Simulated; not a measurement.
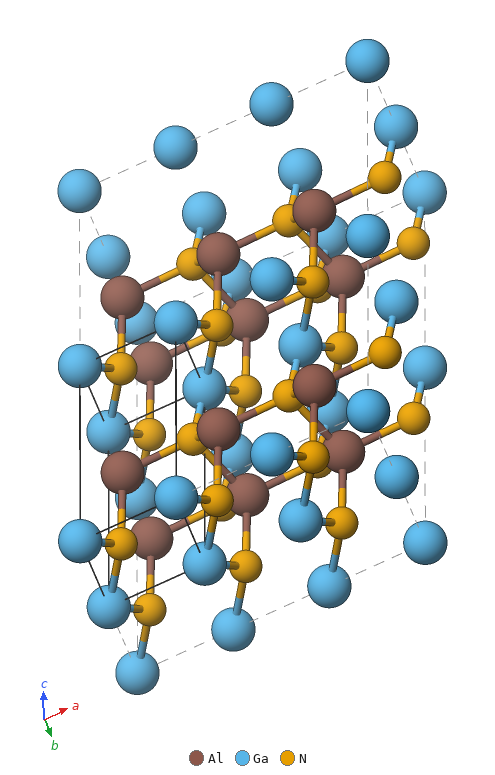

Ball-and-stick representation of a periodic structure, projected from a general direction. The drawing covers 3×2×2 cells, and the solid lines enclose one unit cell. Cell: a = 3.141 Å, b = 3.182 Å, c = 4.933 Å, α = 90.41°, β = 90.50°, γ = 119.57°.

What can be read from this drawing?

Formula: AlGaN$_{2}$. Its symmetry is the lowest possible, P1. It has 4 atoms to the cell (1 Al, 1 Ga, 2 N).

The model was built from a structure listed in the Materials Project. The cell was then strained or its atoms displaced on purpose. The program was used for an electronic-structure calculation on it.

At this level of theory the cell isn't at rest (compressed, at 15 GPa and force components up to 9.2 eV/Å), so its distances can differ from those at equilibrium, the more so the softer the solid.

The LDA single point behind this (4 atoms in its input) took 8.9 s on 2 threads of Intel Xeon 6975P-C (Granite Rapids), with a peak memory of 0.65 GiB. The host was shared with other jobs. The program was a development build.
